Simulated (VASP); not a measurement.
System: wurtzite GaN, space group P6_3mc (No. 186), 4 atoms in the cell.

```
Ga N
1.0
     3.18000    0.00000    0.00000
    -1.59000    2.75396    0.00000
     0.00000    0.00000    5.16600
Ga N
2 2
Direct
  0.66667 0.33333 0.50000
  0.33333 0.66667 0.00000
  0.66667 0.33333 0.87500
  0.33333 0.66667 0.37500
```

Level of theory: LDA, VASP PAW LDA potentials, release 64 (Ga_d, N), no spin polarisation, no spin-orbit coupling, 10×10×5 k mesh, 520 eV cutoff, Fermi-Dirac smearing of 0.05 eV; code VASP 6.6.1.

What will the band structure and density of states look like? The path is Γ–M–K–Γ–A–L–H–A|L–M|K–H.

The bands leave a gap. The gap along this path is 1.99 eV and direct: both edges lie at Γ. Two bands meet at the valence-band top at Γ: it is doubly degenerate (spin aside). The next level lies only 0.06 eV lower. The direct gaps are 4.79 eV at A, 1.99 eV at Γ and 6.26 eV at L. Within the window shown, the tallest peak of the filled states lies 1.5 eV under the valence-band top, at about 3.4 states per eV and cell.

LDA, GGA and most meta-GGA functionals understate gaps. The cell is at −3 GPa in this functional.

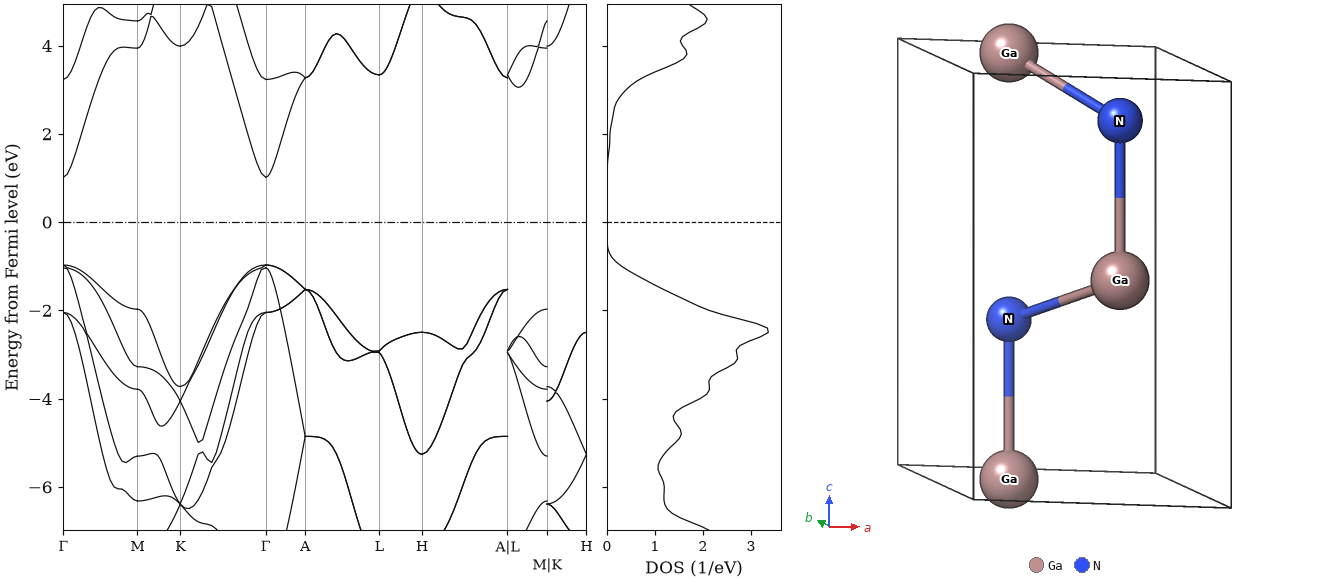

Band structure and density of states, beside the structure. Energies are counted from the Fermi level. The DOS curve is built from the levels of the k mesh with Gaussians 0.55 eV wide, which also blur the band edges; ripples of that width can come from the mesh.

Time and hardware: the LDA band structure behind this (4 atoms in its input) needed 83 s on one MPI rank of AMD EPYC 9R45 (Zen 5). Command: `mpirun -np 1 vasp_std > vasp.out`. The host was shared with other jobs, which can slow a run.
